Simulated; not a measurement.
This input was run:

```
crystal:
  lattice:
    - [4.4556898795, 0.0, 0.0]
    - [0.0, 2.7732616795, 0.0]
    - [0.0, 0.0, 4.843320114]
  atoms:
    - { symbol: Mo, position: [0.25, 0.0, 0.1705048092] }
    - { symbol: Mo, position: [0.75, 0.0, 0.8294951908] }
    - { symbol: Ir, position: [0.25, 0.5, 0.6754333976] }
    - { symbol: Ir, position: [0.75, 0.5, 0.3245666024] }
basis:
  ecutwfc: 420
kpoints:
  mp_grid: { grid: [10, 16, 10] }
  band_path:
    path:
      - [[0.0, 0.0, 0.0], [0.5, 0.0, 0.0], [0.5, 0.5, 0.0], [0.0, 0.5, 0.0], [0.0, 0.0, 0.0], [0.0, 0.0, 0.5], [0.5, 0.0, 0.5], [0.5, 0.5, 0.5], [0.0, 0.5, 0.5], [0.0, 0.0, 0.5]]
      - [[0.5, 0.0, 0.0], [0.5, 0.0, 0.5]]
      - [[0.0, 0.5, 0.0], [0.0, 0.5, 0.5]]
      - [[0.5, 0.5, 0.0], [0.5, 0.5, 0.5]]
    npoints: 14
hamiltonian:
  xc: pbesol
scf:
  occupations: { method: gaussian, width: 0.1 }
  n_extra_bands: 10
output:
  forces: true
  stress: true
  eigenvalues: true
  populations: true
  dos: { projected: true, de: 0.02, nscf_kmesh: { grid: [12, 20, 12] } }
  bader: true
  write_density: true
  write_potential: true
  elf: true
  volumetric_format: npy
```

Run as:
```bash
dft run input.yaml --threads 1 --pin off --max-ram 2560MiB --backend cpu --events-out ev --progress --plain --runs-dir out
```

What does the calculation give for the electronic structure? The path is Γ–X–S–Y–Γ–Z–U–R–T–Z|X–U|Y–T|S–R.

A metal: 7 bands cross the Fermi level along this path. At X the nearest levels lie 0.88 eV below and 0.54 eV above the Fermi level. The density of states at the Fermi level is about 2.8 per eV and cell (mean within 0.25 eV), or 0.7 per atom. By projected weight, the states within 0.3 eV of the Fermi level are Mo (65 %) and Ir (35 %).

The cell is at −10 GPa in this functional. Spin-orbit coupling is left out, which matters for Ir.

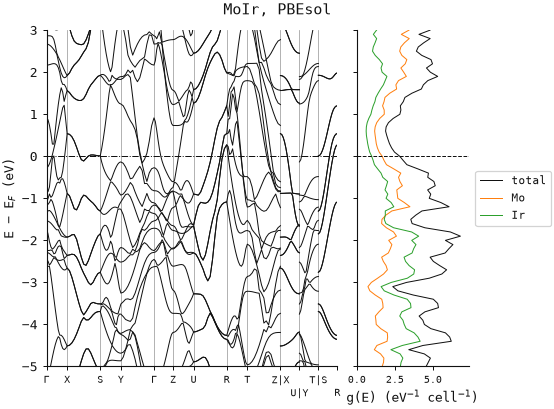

Band structure and density of states. Energies are counted from the Fermi level. The partial curves are projected on Löwdin-orthogonalised atomic shells.

Run time: the PBEsol single point behind this (4 atoms in its input) needed 4.7 min on one thread of Intel Xeon at 2.5 GHz (Skylake/Cascade Lake), with a peak memory of 1.1 GiB. The host was shared with other jobs. The program was a development build.
